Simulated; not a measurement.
# Run report: KMnF₃, geometry relaxation (part 1 of 3)

KMnF₃ (10 atoms in the cell), computed with DFT PBE, scalar-relativistic, plane waves, PAW, spin-polarised.

The structure derives from an entry of the Crystallography Open Database. It belongs to a series of runs on one base structure; here: antiferromagnetic, doubled cell, propagation vector (1/2, 1/2, 1/2). Figures and captions count atoms from 1; the log counts them from 0 in places.

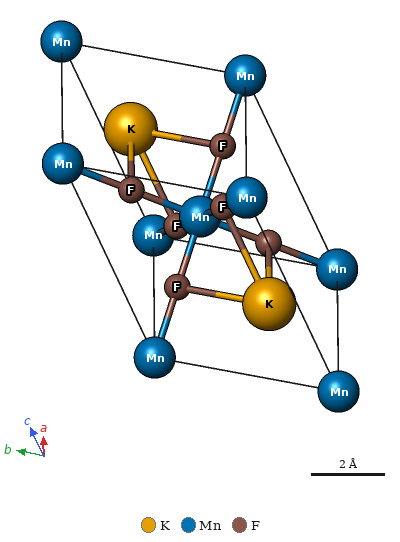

**Figure 1.** The input geometry (ball-and-stick view of the reduced cell, seen at an oblique angle).

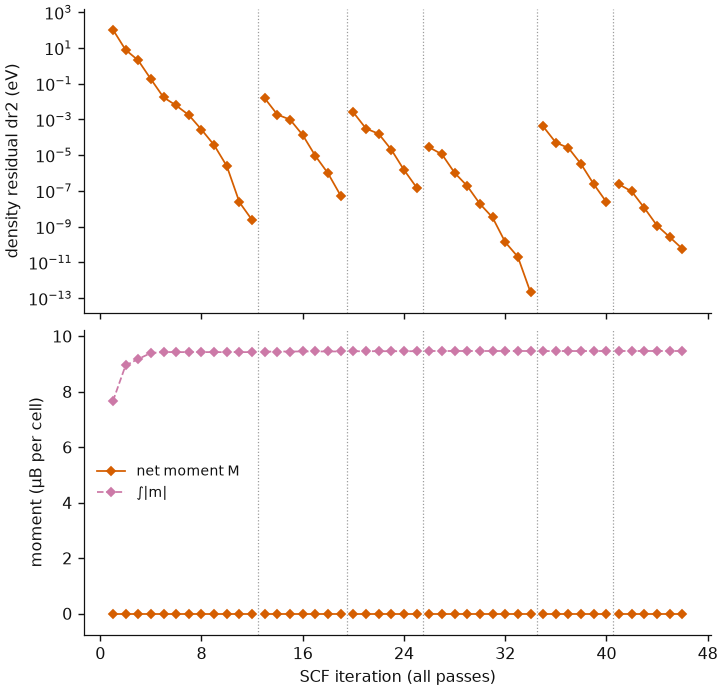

**Figure 2.** Convergence of the self-consistent field: density residual dr2 and magnetic moment against the SCF iteration. The dotted lines part the SCF passes of the relaxation: geometry steps, rejected trials and re-solves on a re-selected basis. The 6 passes take 6 to 12 iterations each, 46 in all. The net moment stays at 0.0 μB per cell.

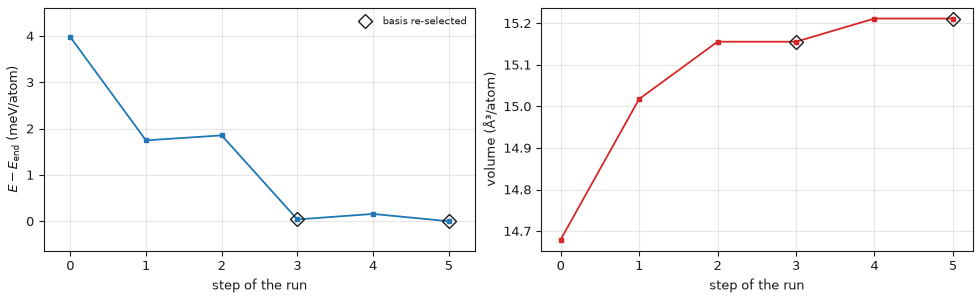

**Figure 3.** Progress of the relaxation, step by step (the first geometry is step 0 here and step 1 in the log).

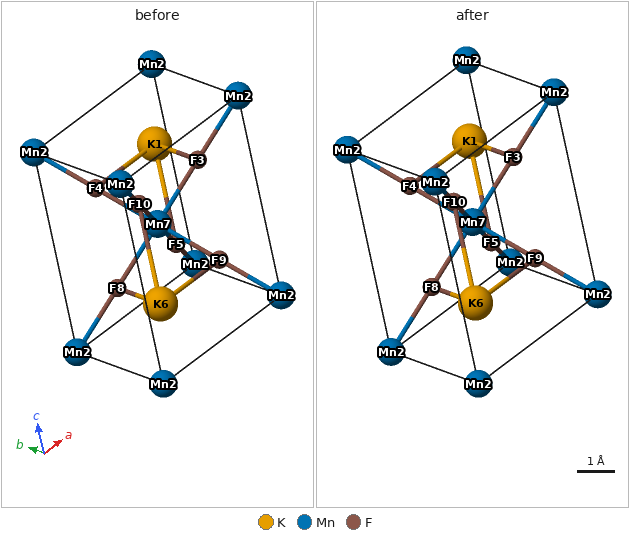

**Figure 4.** Before (left) and after (right) the relaxation, at one scale (ball-and-stick view of the reduced cell, seen slightly off an axis). After 3 geometry steps the energy has fallen by 3.8 meV per atom. All forces vanish by symmetry, so only the cell relaxes. The pressure goes from 2.43 to 0.04 GPa. 1 further SCF at an unchanged geometry re-selected the plane-wave basis for the new cell. No atom moves by more than 0.005 Å relative to the cell. The drawn cell changes as follows: a = b = c 5.921 → 5.992 Å (+1.2 %); the volume changes by +3.6 %. Among the contacts that change: F3–K6 2.961 → 2.996 Å, F3–Mn7 2.093 → 2.118 Å. The space group stays Pm-3m (No. 221). The energy change given includes the shifts at the re-selections in mid-walk, which come without any move. A last SCF at the same geometry on a re-selected plane-wave basis shifts the energy by −0.2 meV per atom. (Atoms are counted from 1 in the order of the input.)

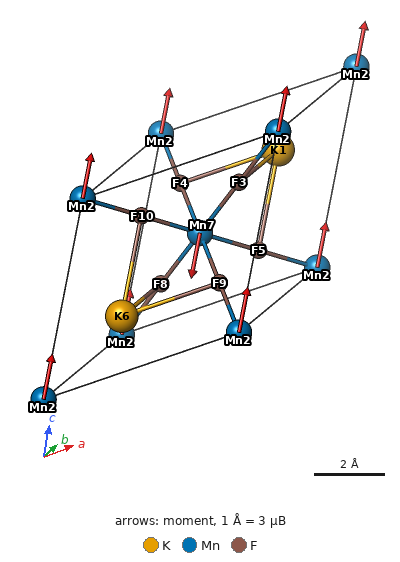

**Figure 5.** Magnetic moments of the sites as red arrows (ball-and-stick view of the reduced cell, seen slightly off an axis; atoms are numbered from 1 in the order of the input); small moments hardly show. The run is collinear, so the axis drawn is arbitrary. Site moments: Mn2 (4.13 μB); Mn7 (−4.13 μB). They are counted near the atoms and needn't add up to the moment of the cell.

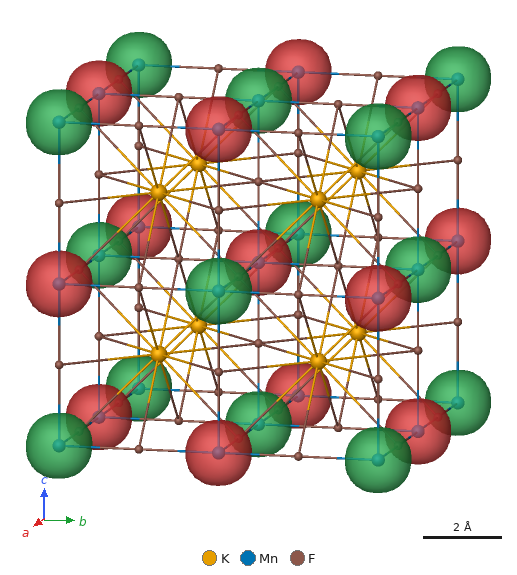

**Figure 6.** Isosurfaces of the spin density at +0.3 (green) and −0.3 e/Å³ (red), seen slightly off an axis. Sticks mark near contacts. The outline is the cell set on symmetry axes of the magnetic structure. The cell of the calculation (10 atoms) carries 0.0 μB net. The fields are those of the smooth PAW valence density.

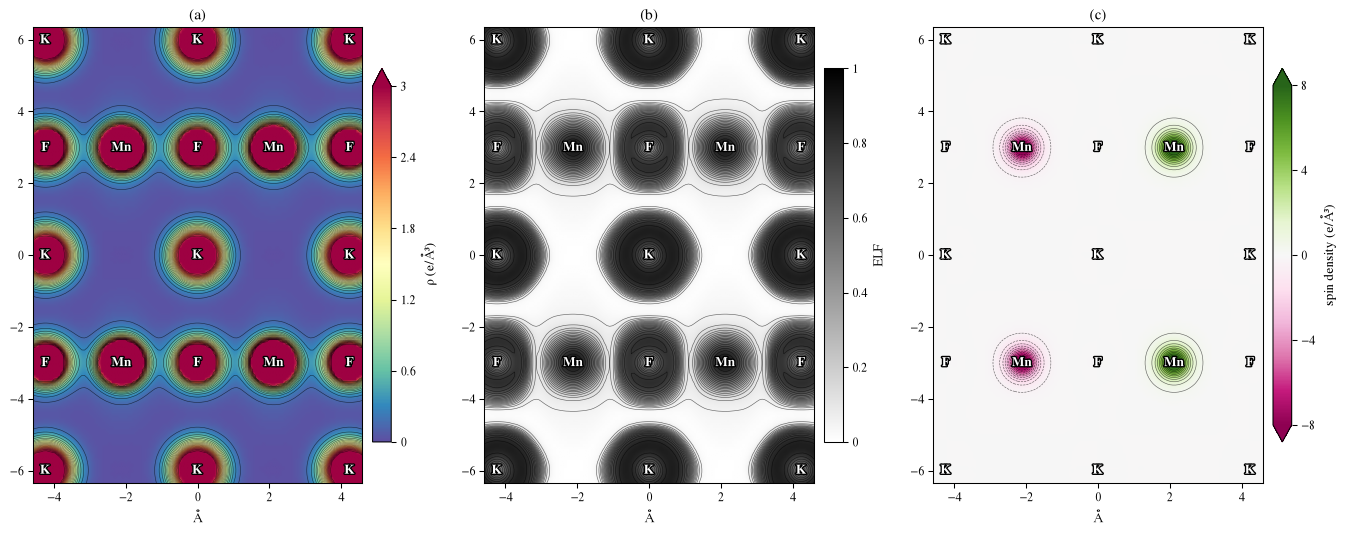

**Figure 7.** (a) valence electron density; (b) electron localisation function; (c) spin density on the (101) plane of the conventional cell of the magnetic structure. The plane passes through K, Mn and F nuclei. Mn–F (2.12 Å): the density is about 0.39 e/Å³ at the midpoint; the ELF peaks at about 0.80 in the valence shell of F, 0.6 Å from its nucleus, and drops to about 0.10 between the two atoms. K–F (3.00 Å): the density is about 0.05 e/Å³ at the midpoint; the ELF is about 0 at the midpoint, which marks a largely ionic contact. Away from the nuclei the density in this plane falls to 0.008 e/Å³ at its lowest. The strong features right at K and Mn lie inside the PAW spheres (semicore, d or f shells) and say nothing about bonding. The cell of the calculation (10 atoms) carries 0.0 μB net.

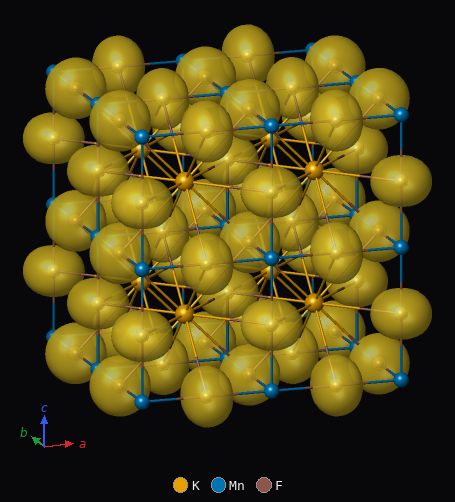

**Figure 8.** Isosurface of the ELF at 0.6 (yellow), seen slightly off an axis. Core shells and regions of very low density are left out. Sticks mark near contacts. The outline is the cell set on symmetry axes of the magnetic structure. Along the contacts the grid gives the following. Mn–F (2.12 Å): the ELF peaks at about 0.80 in the valence shell of F, 0.6 Å from its nucleus, and drops to about 0.10 between the two atoms. K–F (3.00 Å): the ELF is about 0 at the midpoint (a largely ionic contact).

The input and output of the run follow.

Input
```yaml
crystal:
  lattice:
    - [4.1869, 0.0, 4.1869]
    - [0.0, 4.1869, 4.1869]
    - [0.0, 0.0, 8.3738]
  atoms:
    - { symbol: K, position: [0.5, 0.5, 0.75] }
    - { symbol: Mn, position: [0.0, 0.0, 0.0], spin: 4.0 }
    - { symbol: F, position: [0.5, 0.0, 0.75] }
    - { symbol: F, position: [0.0, 0.5, 0.75] }
    - { symbol: F, position: [0.0, 0.0, 0.25] }
    - { symbol: K, position: [0.5, 0.5, 0.25] }
    - { symbol: Mn, position: [0.0, 0.0, 0.5], spin: -4.0 }
    - { symbol: F, position: [0.5, 0.0, 0.25] }
    - { symbol: F, position: [0.0, 0.5, 0.25] }
    - { symbol: F, position: [0.0, 0.0, 0.75] }
basis:
  ecutwfc: 420
kpoints:
  mp_grid: { grid: [8, 8, 4] }
hamiltonian:
  xc: pbe
scf:
  occupations: { method: gaussian, width: 0.02 }
output:
  forces: true
  stress: true
  eigenvalues: true
  populations: true
  write_density: true
  write_potential: true
  elf: true
  volumetric_format: npy
magnetization:
  spin_polarized: true
relax:
  adjacent_minimum: "off"
  f_tol: 0.01
  max_steps: 60
  cell: { stress_tol: 0.05 }
```

Launch command:
```bash
dft run input.yaml --threads 1 --pin off --max-ram 2560MiB --backend cpu --events-out ev --progress --plain --runs-dir out
```

The program's output
```
Engine: dft, aarch64-unknown-linux-gnu
Pseudopotentials: kind: paw
Pseudopotential: K, paw, valence charge 9, recommended cutoff 420 eV (normal), K.paw
Pseudopotential: Mn, paw, valence charge 15, recommended cutoff 420 eV (normal), Mn.paw
Pseudopotential: F, paw, valence charge 7, recommended cutoff 420 eV (normal), F.paw
Functional definition: PBE
  parameter kappa = 0.804
  parameter beta = 0.06672455060314922
  exchange = pbe_x(kappa = kappa, mu = beta*pi^2/3)
  correlation = pbe_c(beta = beta)
Crystal: 10 atoms, lattice volume = 146.794 Å³
Basis set: ecut = 420 eV, 2837 PW (Γ), exchange–correlation on 80×80×120 points (8 copies of the dense FFT grid, shifted against one another)
Bands: 59, of which v1, the nominal top of the filled ones, is band 45 counted from 1 (44 counted from 0)
Symmetry: 48 space group operations
Space group: Fm-3m (ITA 225), of the structure as read, at distance tolerance 5.3e-5 Å
Magnetic group: BNS 225.121 (UNI 1623), of the structure as read, at distance tolerance 5.3e-5 Å
k-points: 19 of 256
Non-local potential: K, projectors of the file, l = 0: 3, l = 1: 2, l = 2: 2
Non-local potential: Mn, projectors of the file, l = 0: 3, l = 1: 2, l = 2: 3, l = 3: 1
Non-local potential: F, projectors of the file, l = 0: 2, l = 1: 2, l = 2: 1
PAW form: soft (Blöchl's): semilocal exchange-correlation on the pseudo side does not see the compensation charge
PAW one-centre angular grid: K, 110 points (default); XC on 64 Gauss nodes
PAW one-centre angular grid: Mn, 590 points (default); XC on 64 Gauss nodes
PAW one-centre angular grid: F, 110 points (default); XC on 64 Gauss nodes
Initial density: superposition of atomic densities (chi_scale 0.1, normalization cell, long waves kept (reshape's long-wave potential 0.00 eV rms))
Starting moments: Σ|m| = 8 μB on 2 of 10 sites
Starting magnetic order: antiferromagnet; a translation exchanges its spin sublattices: spin-degenerate at every k-point
Initial wavefunctions: pseudopotential atomic-orbital guess
Functional: x = pbe(κ = 0.804, μ = 0.2195149727645171), c = pbe(β = 0.06672455060314922)
SCF iter   1: F=—  HF=-15748.777871 eV  |F-HF|=—  |Δ(HF+E_count)|=         —  Δρ=1.45e-1 (↑1.45e-1 ↓1.45e-1)  dr2=1.06e2  dr2_m=8.38e-1  M=0.000 μB ∫|m|=7.663 μB  β_m=0.30  ethr=3.10e-3  ⟨swp⟩=7.4  Hψ=4525  notcnv=0  defer=3
Mixer restart at iter 1: flushing history
preconditioner: auto → Resta (q_TF=auto, 2.515 Å⁻¹)  ε∞=5.3  [insulator: Δε(μ)=0.718 eV  Ē_g=12.389 eV  σ=0.020 eV  W_gap=1.00  n_scr=50 (ndim 8)  ℏωp=25.6 eV  f_vac=0.013  D(μ)=0.00/eV (n_scr^D=0)  ε∞_Penn≈5.3]
spin=Collinear: Resta preconditioning applied to the charge; magnetization (m = ρ↑ − ρ↓) channel mixes plain (no charge-response kernel on spin).
SCF iter   2: F=—  HF=-15733.994938 eV  |F-HF|=—  |Δ(HF+E_count)|=    1.48e1  Δρ=4.53e-2 (↑4.53e-2 ↓4.53e-2)  dr2=7.84e0  dr2_m=1.38e0  M=0.000 μB ∫|m|=8.953 μB  β_m=0.34  ethr=3.10e-3  ⟨swp⟩=4.0  Hψ=2759  notcnv=0  defer=165
SCF iter   3: F=—  HF=-15732.683805 eV  |F-HF|=—  |Δ(HF+E_count)|=    1.31e0  Δρ=2.58e-2 (↑2.58e-2 ↓2.58e-2)  dr2=2.01e0  dr2_m=5.44e-1  M=0.000 μB ∫|m|=9.187 μB  β_m=0.59  ethr=3.10e-3  ⟨swp⟩=3.0  Hψ=1981  notcnv=0  defer=160
SCF iter   4: F=—  HF=-15732.370709 eV  |F-HF|=—  |Δ(HF+E_count)|=   3.13e-1  Δρ=7.17e-3 (↑7.17e-3 ↓7.17e-3)  dr2=1.80e-1  dr2_m=5.33e-3  M=0.000 μB ∫|m|=9.400 μB  β_m=0.80  ethr=2.24e-3  ⟨swp⟩=3.2  Hψ=2349  notcnv=0  defer=154
SCF iter   5: F=—  HF=-15732.433004 eV  |F-HF|=—  |Δ(HF+E_count)|=         —  Δρ=2.48e-3 (↑2.48e-3 ↓2.48e-3)  dr2=1.72e-2  dr2_m=3.92e-3  M=0.000 μB ∫|m|=9.439 μB  β_m=0.80  ethr=2.00e-4  ⟨swp⟩=3.1  Hψ=2319  notcnv=0  defer=153
Mixer restart at iter 5: flushing history
SCF iter   6: F=—  HF=-15732.431798 eV  |F-HF|=—  |Δ(HF+E_count)|=   1.21e-3  Δρ=1.33e-3 (↑1.33e-3 ↓1.33e-3)  dr2=6.01e-3  dr2_m=1.30e-4  M=0.000 μB ∫|m|=9.433 μB  β_m=0.77  ethr=1.91e-5  ⟨swp⟩=2.4  Hψ=1914  notcnv=0  defer=153
SCF iter   7: F=—  HF=-15732.431407 eV  |F-HF|=—  |Δ(HF+E_count)|=   3.91e-4  Δρ=6.11e-4 (↑6.11e-4 ↓6.11e-4)  dr2=1.75e-3  dr2_m=4.10e-5  M=0.000 μB ∫|m|=9.436 μB  β_m=0.76  ethr=6.68e-6  ⟨swp⟩=2.0  Hψ=1899  notcnv=0  defer=153
SCF iter   8: F=—  HF=-15732.431401 eV  |F-HF|=—  |Δ(HF+E_count)|=   5.55e-6  Δρ=2.57e-4 (↑2.57e-4 ↓2.57e-4)  dr2=2.69e-4  dr2_m=2.04e-5  M=0.000 μB ∫|m|=9.435 μB  β_m=0.80  ethr=1.95e-6  ⟨swp⟩=2.0  Hψ=1671  notcnv=0  defer=153
SCF iter   9: F=—  HF=-15732.431423 eV  |F-HF|=—  |Δ(HF+E_count)|=   2.12e-5  Δρ=9.94e-5 (↑9.94e-5 ↓9.94e-5)  dr2=3.64e-5  dr2_m=2.86e-6  M=0.000 μB ∫|m|=9.434 μB  β_m=0.73  ethr=2.99e-7  ⟨swp⟩=2.0  Hψ=2059  notcnv=0  defer=153
SCF iter  10: F=—  HF=-15732.431417 eV  |F-HF|=—  |Δ(HF+E_count)|=   5.81e-6  Δρ=2.66e-5 (↑2.66e-5 ↓2.66e-5)  dr2=2.45e-6  dr2_m=1.15e-7  M=0.000 μB ∫|m|=9.434 μB  β_m=0.86  ethr=4.04e-8  ⟨swp⟩=2.0  Hψ=1881  notcnv=0  defer=153
SCF iter  11: F=—  HF=-15732.431417 eV  |F-HF|=—  |Δ(HF+E_count)|=   1.97e-7  Δρ=1.89e-6 (↑1.89e-6 ↓1.89e-6)  dr2=2.30e-8  dr2_m=1.51e-9  M=0.000 μB ∫|m|=9.434 μB  β_m=0.93  ethr=2.72e-9  ⟨swp⟩=2.0  Hψ=1938  notcnv=0  defer=153
SCF iter  12: F=-15732.431417 eV  HF=-15732.431417 eV  |F-HF|=2.86e-9  |Δ(HF+E_count)|=   1.42e-8  Δρ=5.47e-7 (↑5.47e-7 ↓5.47e-7)  dr2=2.34e-9  dr2_m=6.26e-12  M=0.000 μB ∫|m|=9.434 μB  ethr=2.55e-11  ⟨swp⟩=14.1  Hψ=8466  notcnv=0
SCF 1 converged in 12 iterations: F = -15732.431417 eV  dr2 = 2.34e-9
  greatest PAW one-centre occupation: 1.005 electrons in one spin orbital (limit 2), on the Mn atom at site 6 (counted from 0), in its partial waves of l = 1
relax step   1: F+E_penalty+E_count = -15732.43141661 eV  Δ(F+E_penalty+E_count) = +0.000e0 eV  max|allowed force component| = 1.814e-29 eV/Å  Δτ_max = 0.0000 Å  P = +2.428 GPa  Ω = 146.794 Å³  (12 SCF iters, dr2 threshold 1.00e-7 eV, accepted)
```

Run time: the PBE cell relaxation behind this (10 atoms in its input) took 78 s (wall time) on one thread of Arm Neoverse V2, with a peak memory of 0.63 GiB. The host was shared, so the time is rough. The program was a development build.
